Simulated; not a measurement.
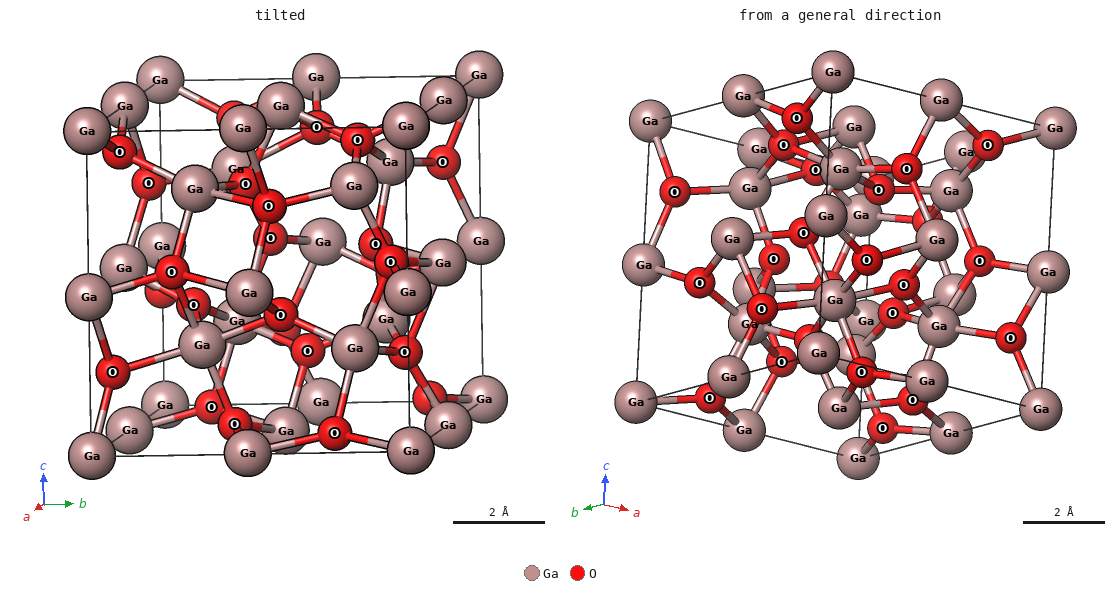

The crystal in a ball-and-stick representation, seen slightly off an axis and from a general direction. The supercell is outlined; an atom on or near a face, edge or corner is repeated at each equivalent position. The host is Ga2O3, in a cell of 40 sites, and the cell carries a charge of -3.

### What kind of defect was put in?

A gallium vacancy. Around the empty site lie six O at about 2.1 to 2.2 Å.

The numbers come from an electronic-structure code, DFT PBE, scalar-relativistic, plane waves, PAW, using 420 eV cutoff, a 2×2×2 k-point grid, Gaussian smearing of 0.01 eV, collinear spins.

### Does the defect leave unpaired spin?

No net moment in this solution.

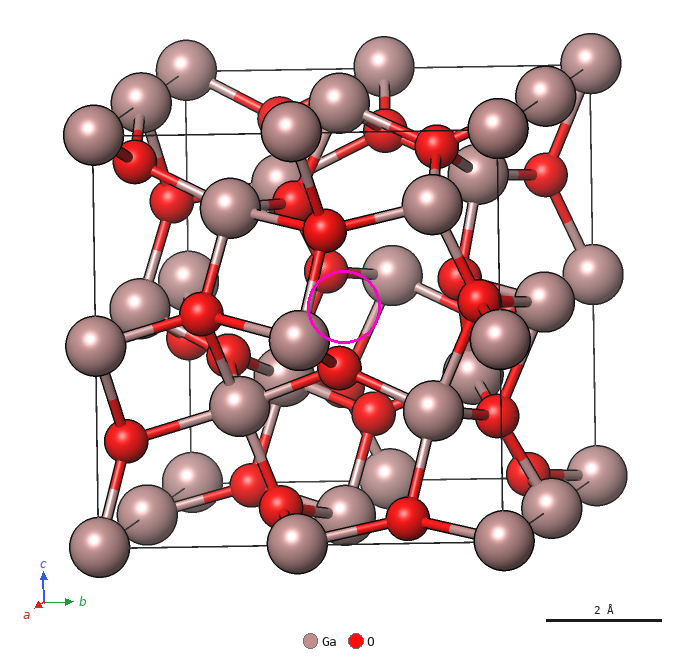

The same cell with a ring at the defect's site.

The atoms were relaxed in the host's cell with DFT PBE, scalar-relativistic, plane waves, PAW.

Time and hardware: the PBE relaxation behind this (39 atoms in its input) took 57 s of wall time on 4 threads of Intel Xeon Platinum 8488C (Sapphire Rapids), with a peak memory of 1.8 GiB. The machine was shared, and the program was a development build.
